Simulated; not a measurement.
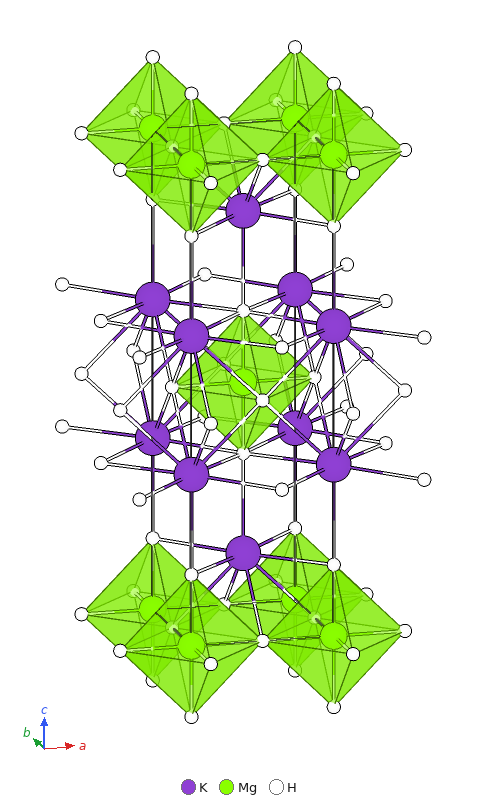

The image is a polyhedral drawing of a crystal, viewed slightly off an axis. The parallelepiped is the conventional unit cell. Some neighbours outside the box are added.

K2MgH4, space group I4/mmm (No. 139), a = 4.011 Å, b = 4.011 Å, c = 13.533 Å, α = 90.00°, β = 90.00°, γ = 90.00°. It goes back to a structure as deposited in the Crystallography Open Database. Earlier steps of the study may have refined or changed the cell and positions. A calculation with the program used it as input.

This one geometry was computed with an electronic-structure code (DFT, plane waves, PAW) at four levels of theory: HSE06, PBE0, PBE and r2SCAN. It was relaxed beforehand with r2SCAN.

**How does the band gap change with the level of theory?**

PBE: a gap of 3.50 eV, indirect; r2SCAN: a gap of 4.03 eV, indirect; HSE06: a gap of 4.51 eV, indirect; PBE0: a gap of 5.23 eV, indirect.

**Collect the results in a table.**

| level | cutoff (eV) | k-mesh of the run's cell | gap (eV) | pressure (GPa) |
| --- | --- | --- | --- | --- |
| HSE06 | 420 | 6×6×6 | 4.51 | 0.2 |
| PBE0 | 420 | 6×6×6 | 5.23 | 0.2 |
| PBE | 420 | 10×10×10 | 3.50 | 0.6 |
| r2SCAN | 500 | 10×10×10 | 4.03 | 0.0 |

Gaps are taken on the k-mesh, the band path or extra points of each run.

Timing: 4 timed runs behind this (inputs of 7 atoms) took 8 s to 3.5 min of wall time each, on 2 threads of AMD EPYC 7R13 (Zen 3), plus one NVIDIA H100 GPU for 2 of the runs. For example: PBE band structure, 8 s on 2 threads; PBE0 single point, 3.5 min on one NVIDIA H100 GPU, with 2 threads. The times give a sense of scale, and aren't a controlled comparison. The hosts were shared with other jobs. The program was a development build.
